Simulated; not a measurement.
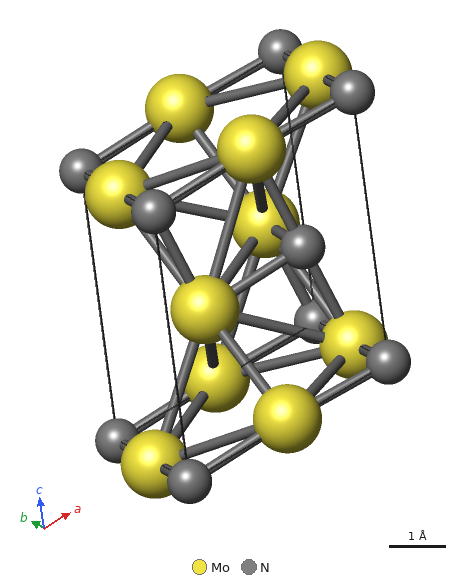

Drawn in the ball-and-stick manner and seen slightly off an axis. The simulation cell is outlined; an atom on or near a face, edge or corner is repeated at each equivalent position.

```xyz
6
Lattice="0.0000 4.2302 0.0000 4.2302 0.0000 0.0000 2.1151 2.1151 -4.0288" Properties=species:S:1:pos:R:3 pbc="T T T"
Mo    2.1151    2.1151   -1.9499
Mo    4.2302    2.1151   -3.9643
Mo    4.2302    2.1151   -0.0645
Mo    4.2302    4.2302   -2.0789
N     0.0000    0.0000    0.0000
N     2.1151    4.2302   -2.0144
```

Results below were computed with DFT, PAW plane waves, PBE; the settings were a kinetic-energy cutoff of 420 eV, k-point mesh 9×9×9, Fermi-Dirac smearing of 0.1 eV, no spin polarisation.

Question: What net charge does each kind of atom have (Bader)?

Answer: Mo +0.76 e; N -1.52 e.

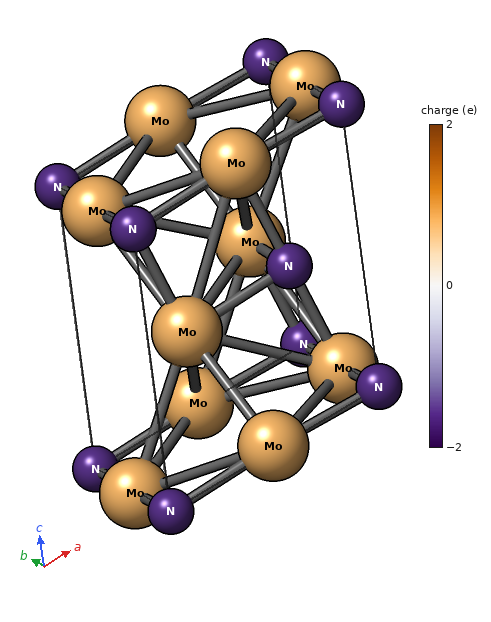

The atoms coloured by those charges.

Note that this is a structure as deposited in the Crystallography Open Database, scaled to 102.2 % of the listed volume, and that it hasn't been relaxed. It was the input of a calculation with the program.

Run time: the run behind this (6 atoms in its input) took 51 s of wall time on one thread (processor not recorded). The program was a development build.
